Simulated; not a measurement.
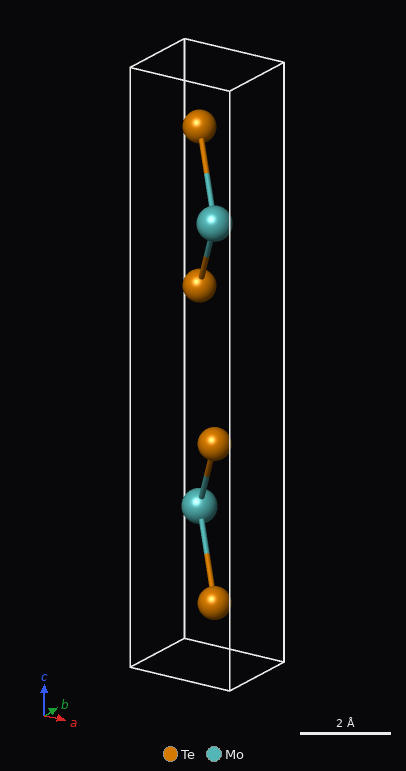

Shown here is a ball-and-stick view of the crystal, taken slightly off an axis. Thin lines show the conventional unit cell, with boundary atoms drawn in all their periodic places.

Sticks mark Mo–Te up to 3.42 Å (cut-off distances).

> Find the formula by counting the atoms in the cell.

Te2Mo. The cell holds 4 Te, 2 Mo, counting shared atoms by their share.

> Which Bravais lattice does it have?

Primitive hexagonal.

> Which space group does it belong to?

P6_3/mmc (No. 194), with Te on 4f and Mo on 2c.

> Which known structure type is this?

2H molybdenite (MoS₂) type.

> Does the bonding give isolated units, chains, sheets or a framework?

The contacts within bonding distance build Te2Mo layers parallel to (001).

The model was built from a structure listed in the Materials Project. Earlier steps of the study, as a rule a relaxation of our own, may have changed the cell and positions, so they can lie some per cent off the listed ones. The program was used for an electronic-structure calculation on it.

Run time: a run of the PBE+D3(BJ) single point behind this (42 atoms in its input) took 14 s of wall time on 4 threads of Intel Xeon 6975P-C (Granite Rapids), with a peak memory of 6.3 GiB. The host was shared, so the time is rough. The program was a development build.
